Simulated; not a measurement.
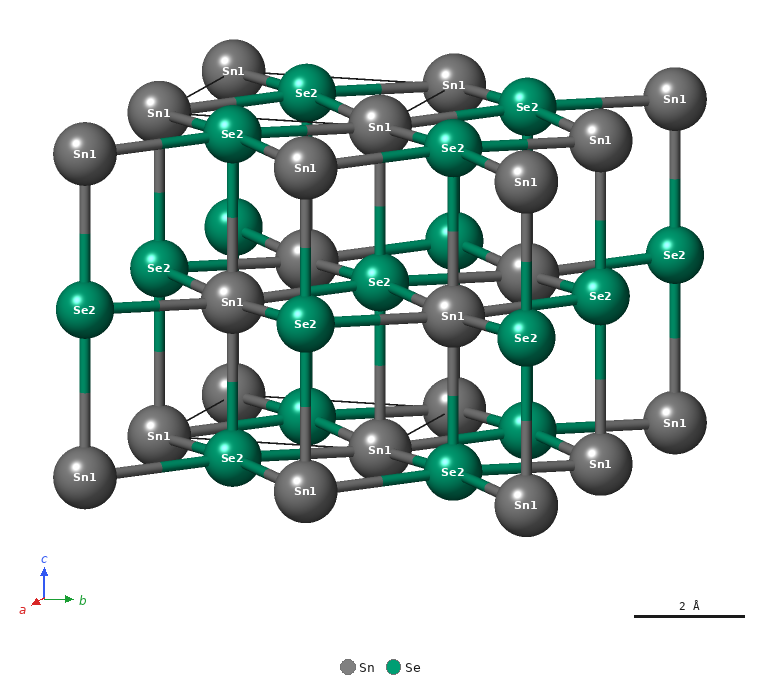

Fig. 1: The structure as given in the input (ball-and-stick view of the cell 2 times as large as that of the calculation, set on its symmetry axes, repeated 2 × 2 × 1, seen slightly off an axis; atoms are numbered from 1 in the order of the input). An atom can appear more than once, as a periodic image. Near neighbours in the periodic cell (some may lie outside the picture): Sn has 6 Se at 2.90 to 3.12 Å; Se has 6 Sn at 2.90 to 3.12 Å.

## Run report: SnSe, single-point calculation

System: SnSe (I4mm, 2 atoms in the cell).
Method: DFT r2SCAN, scalar-relativistic, plane waves, PAW, no spin polarisation.

The structure derives from an entry of the Crystallography Open Database. It belongs to a series of runs on one base structure; here: all Se atoms moved +0.113 Å, as atom 2 towards its neighbour atom 1 (Sn) at 3.010 A. Figures and captions count atoms from 1; the log counts them from 0 in places.

## Input file
```yaml
crystal:
  lattice:
    - [0.0, 3.01, 3.01]
    - [3.01, 0.0, 3.01]
    - [3.01, 3.01, 0.0]
  atoms:
    - { symbol: Sn, position: [0.0, 0.0, 0.0] }
    - { symbol: Se, position: [0.4813122924, 0.4813122924, 0.5186877076] }
basis:
  ecutwfc: 500
kpoints:
  mp_grid: { grid: [10, 10, 10] }
hamiltonian:
  xc: r2scan
scf:
  occupations: { method: gaussian, width: 0.05 }
output:
  forces: true
  stress: true
  eigenvalues: true
  write_density: true
  write_potential: true
  elf: true
  volumetric_format: npy
```

Launched with:
```bash
dft run input.yaml --threads 1 --pin off --max-ram 2560MiB --backend cpu --events-out ev --progress --plain --runs-dir out
```

## Output
```
Engine: dft, x86_64-unknown-linux-gnu
Pseudopotentials: kind: paw
Pseudopotential: Sn, paw, valence charge 14, recommended cutoff 500 eV (meta_gga), Sn.paw
Pseudopotential: Se, paw, valence charge 16, recommended cutoff 500 eV (meta_gga), Se.paw
Functional definition: r2SCAN
  parameter k0 = 0.174
  parameter k1 = 0.065
  parameter a1 = 4.9479
  exchange = r2scan_x(k0 = k0, k1 = k1, a1 = a1)
  correlation = r2scan_c
Crystal: 2 atoms, lattice volume = 54.542 Å³
Basis set: ecut = 500 eV, 1411 PW (Γ), exchange–correlation on 128×128×128 points (64 copies of the dense FFT grid, shifted against one another)
Bands: 19, of which v1, the nominal top of the filled ones, is band 15 counted from 1 (14 counted from 0)
Symmetry: 8 space group operations
Space group: I4mm (ITA 107), of the structure as read, at distance tolerance 3.8e-5 Å
k-points: 102 of 1000 (time reversal used)
Non-local potential: Sn, projectors of the file, l = 0: 2, l = 1: 2, l = 2: 2, l = 3: 2
Non-local potential: Se, projectors of the file, l = 0: 2, l = 1: 2, l = 2: 3, l = 3: 1
PAW form: soft (Blöchl's): semilocal exchange-correlation on the pseudo side does not see the compensation charge
PAW frozen core: Sn, regenerated for the run's functional (the file was generated under x = pbe(κ = 0.804, μ = 0.2195149727645171), c = pbe(β = 0.06672455060314922))
PAW frozen core: Se, regenerated for the run's functional (the file was generated under x = pbe(κ = 0.804, μ = 0.2195149727645171), c = pbe(β = 0.06672455060314922))
PAW one-centre angular grid: Sn, 590 points (default); XC on 249 of its mesh's 2787 points in the sphere
PAW one-centre angular grid: Se, 590 points (default); XC on 160 Gauss nodes
Initial density: superposition of atomic densities (neutral atoms: chi_scale 0, normalization atom), corrected by the library's trained network
Initial wavefunctions: pseudopotential atomic-orbital guess
Functional: x = r2scan, c = r2scan; τ floored in thin density (d = 2e-4 eV/Å³)
SCF iter   1: F=—  HF=-11517.581056 eV  |F-HF|=—  |Δ(HF+E_count)|=         —  Δρ=4.54e-3  dr2=1.47e-2  dr2_τ=2.13e-3  ethr=1.77e-3  ⟨swp⟩=5.9  Hψ=9390  notcnv=0
preconditioner: auto → none  [insulator: Δε(μ)=0.520 eV  Ē_g=18.215 eV  σ=0.050 eV  W_gap=1.00  n_scr=14 (ndim 8)  ℏωp=22.5 eV  f_vac=0.017  D(μ)=0.00/eV (n_scr^D=0)  ε∞_Penn≈2.5]
SCF iter   2: F=—  HF=-11517.587381 eV  |F-HF|=—  |Δ(HF+E_count)|=   6.33e-3  Δρ=1.67e-3  dr2=1.02e-3  dr2_τ=1.86e-4  ethr=4.91e-5  ⟨swp⟩=2.3  Hψ=4537  notcnv=0
SCF iter   3: F=—  HF=-11517.587509 eV  |F-HF|=—  |Δ(HF+E_count)|=   1.28e-4  Δρ=7.31e-4  dr2=2.57e-4  dr2_τ=5.93e-6  ethr=3.42e-6  ⟨swp⟩=2.3  Hψ=3442  notcnv=0
SCF iter   4: F=—  HF=-11517.587563 eV  |F-HF|=—  |Δ(HF+E_count)|=   5.48e-5  Δρ=1.81e-4  dr2=2.46e-5  dr2_τ=8.15e-7  ethr=8.56e-7  ⟨swp⟩=2.0  Hψ=2426  notcnv=0
SCF iter   5: F=—  HF=-11517.587558 eV  |F-HF|=—  |Δ(HF+E_count)|=   5.28e-6  Δρ=3.08e-5  dr2=4.33e-7  dr2_τ=1.25e-8  ethr=8.20e-8  ⟨swp⟩=2.2  Hψ=2763  notcnv=0
SCF iter   6: F=-11517.587558 eV  HF=-11517.587558 eV  |F-HF|=4.62e-10  |Δ(HF+E_count)|=   2.36e-8  Δρ=8.17e-6  dr2=3.70e-8  dr2_τ=8.09e-10  ethr=3.33e-10  ⟨swp⟩=10.6  Hψ=13847  notcnv=0
SCF 1 converged in 6 iterations: F = -11517.587558 eV  dr2 = 3.70e-8
  Residual-converged pass: ⟨swp⟩=1.0  Hψ=2347  notcnv=0  max |occ|·‖R‖ = 7.1e-9 eV (tolerance 1.0e-8 eV)  dr2=3.70e-8  dr2_τ=8.09e-10  dr2_onsite=5.70e-9  max |Δocc| = 5.0e-22
  greatest PAW one-centre occupation: 1.000 electrons in one spin orbital (limit 2), on the Se atom at site 1 (counted from 0), in its partial waves of l = 2
```

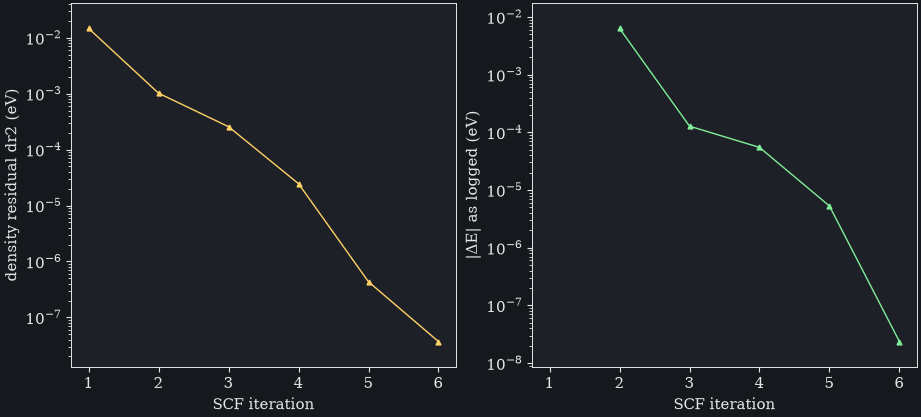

Fig. 2: Convergence of the self-consistent field: density residual dr2 and size of the energy change against the SCF iteration. The residual falls at every step.

```
SCF converged after 6 iterations
Free energy (F): -11517.587558 eV
Harris-Foulkes:  -11517.587558 eV  (|F-HF|=4.62e-10)
Internal energy: -11517.587558 eV  (E = F + TS)
E sigma→0 (E₀):  -11517.587558 eV
Fermi energy:    9.429591 eV
--- Per-component energies (eV) ---
  E_band       = -498.658611
  E_kinetic    = 303.227144
  E_local      = -3328.741877  (includes V_loc(G=0)·N_el)
  E_nonlocal   = -628.666007
  E_hartree    = 1752.589701
  E_xc         = -474.142042
  E_vxc        = -211.222966  (∫ρ·V_xc dr)
  E_paw        = -6080.013419  (= ΣΔE_a)
  E_vpaw       = -150.201812  (= ΣTr[D̂ρ^β])
  E_aug_tail   = -0.000210  (compensation charges beyond the density's cutoff)
  E_vtau       = 11.770206  (kinetic-family band-sum trace: ∫τ·v_τ [+ j·A + Jᵃ·Aᵃ] dr)
  E_ewald      = -3060.811398
  E_core_change = -1.029450  (= ΣΔE_core)
  E_smearing   = -0.000000  (= −TS)
  E_closure    = 0.000000  (closes the sum)
  Σ components = -11517.587558   (vs F -11517.587558, Δ=0.00e0)
--- Forces (eV/Å), atoms counted from 1 ---
  atom   1  Sn     0.00000000     0.00000000     0.02417719
  atom   2  Se    -0.00000000    -0.00000000    -0.02414864
  max |Σ_I F_I| component: 2.86e-5 eV/Å
--- Stress (GPa, compression-positive) ---
        0.071591       0.000000       0.000000
        0.000000       0.071591       0.000000
        0.000000       0.000000       0.357743
  P = ⅓ Tr σ = 0.1670 GPa (1.670 kbar)
--- Band table (eV; the first three rows and the last of 102) ---
  k-point 0: bands = ["-39.5912", "-39.5887", "-39.5873", "-39.5873", "-39.5856", "-13.4021", "-13.3987", "-13.3987", "-13.3983", "-13.3957", "-5.5298", "3.9658", "6.5345", "6.5738", "6.5738", "13.4557", "13.4557", "13.5881", "15.2558"]
  k-point 1: bands = ["-39.5912", "-39.5887", "-39.5873", "-39.5873", "-39.5856", "-13.4015", "-13.3992", "-13.3984", "-13.3973", "-13.3960", "-5.4561", "3.4890", "6.5559", "6.5872", "6.9652", "12.8678", "12.9657", "13.0905", "15.2393"]
  k-point 2: bands = ["-39.5912", "-39.5887", "-39.5873", "-39.5873", "-39.5856", "-13.4015", "-13.4013", "-13.3987", "-13.3944", "-13.3941", "-5.2488", "2.5499", "6.5970", "6.6307", "7.6829", "11.8509", "12.0310", "12.1128", "15.3393"]
  k-point 101: bands = ["-39.5913", "-39.5887", "-39.5872", "-39.5872", "-39.5857", "-13.4288", "-13.4086", "-13.3905", "-13.3808", "-13.3808", "-4.2499", "2.5889", "3.5220", "5.0983", "5.0983", "12.3162", "14.6755", "14.6755", "15.3922"]
```

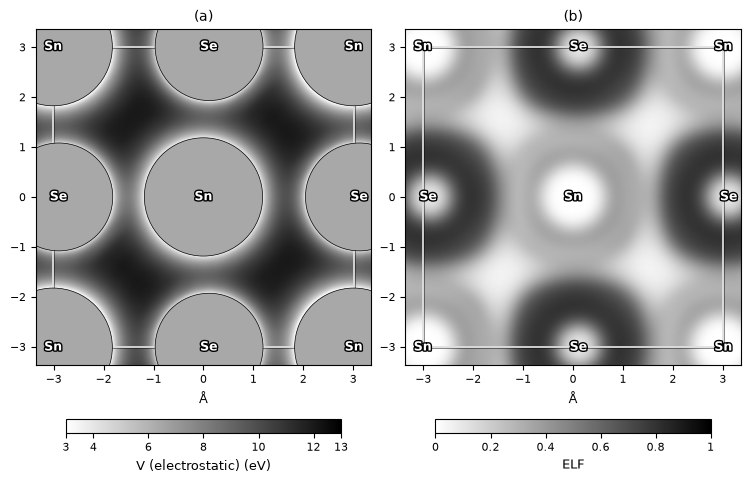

Fig. 3: (a) electrostatic potential (local pseudopotential plus Hartree) felt by an electron; (b) ELF on the (110) plane of the conventional cell. Grey discs, where drawn, cover atomic cores. Atoms in the plane: Sn and Se. Sn–Se (2.90 Å): the ELF peaks at about 0.80 in the valence shell of Se, 0.9 Å from its nucleus, and drops to about 0.30 between the two atoms. Sn–Se (3.01 Å): the ELF peaks at about 0.80 in the valence shell of Se, 0.9 Å from its nucleus, and drops to about 0.30 between the two atoms. Sn–Se (3.12 Å): the ELF peaks at about 0.80 in the valence shell of Se, 0.9 Å from its nucleus, and drops to about 0.30 between the two atoms. Outside the cores the potential energy rises away from the atoms and is highest about 2.0 Å from the nearest atoms; outside the discs it spans about 9 eV, and its zero is arbitrary. In a PAW calculation such maps are meaningful between the atoms, not at the nuclei.

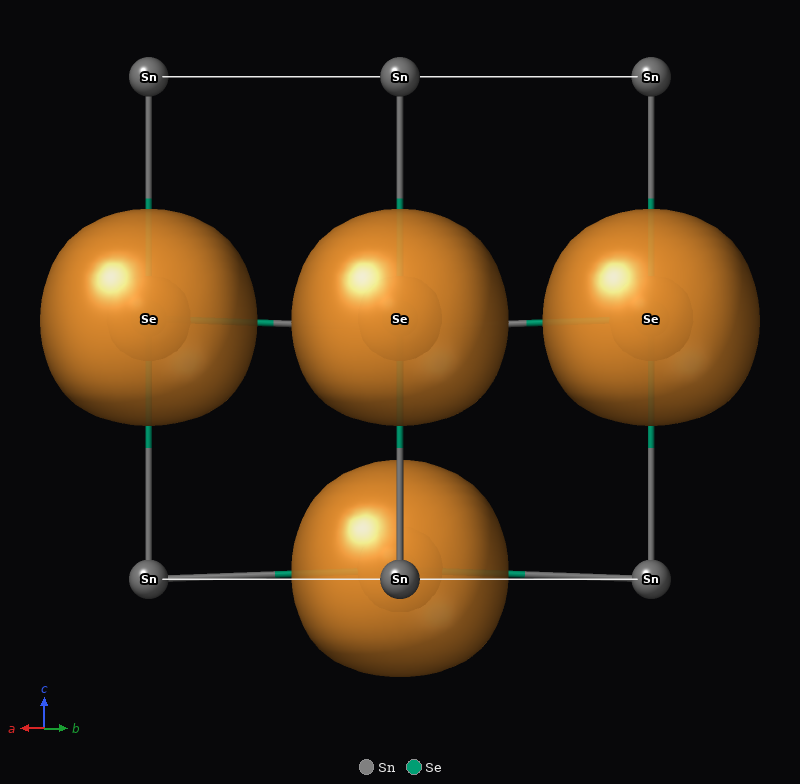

Fig. 4: Isosurface of the electron localisation function at 0.6 (orange), seen along [110]. Core shells and regions of very low density are left out. Sticks mark near contacts. The outline is the cell set on symmetry axes. Values along some short contacts: Sn–Se (2.90 Å): the ELF peaks at about 0.80 in the valence shell of Se, 0.9 Å from its nucleus, and drops to about 0.30 between the two atoms. Sn–Se (3.01 Å): the ELF peaks at about 0.80 in the valence shell of Se, 0.9 Å from its nucleus, and drops to about 0.30 between the two atoms.

## Key numbers

```csv
quantity,value
outcome,converged
space group (tolerance 0.01 Å),I4mm (107)
electrons treated,30
free energy,−11517.5876 eV
Fermi energy,9.430 eV
gap on the k-point mesh,0.52 eV
pressure,0.17 GPa
largest force (length of the vector),0.024 eV/Å
hardware,"1 thread of AMD EPYC (Zen 3), 192 GiB of memory available, shared host"
wall time,30 s
peak memory,0.63 GiB
```
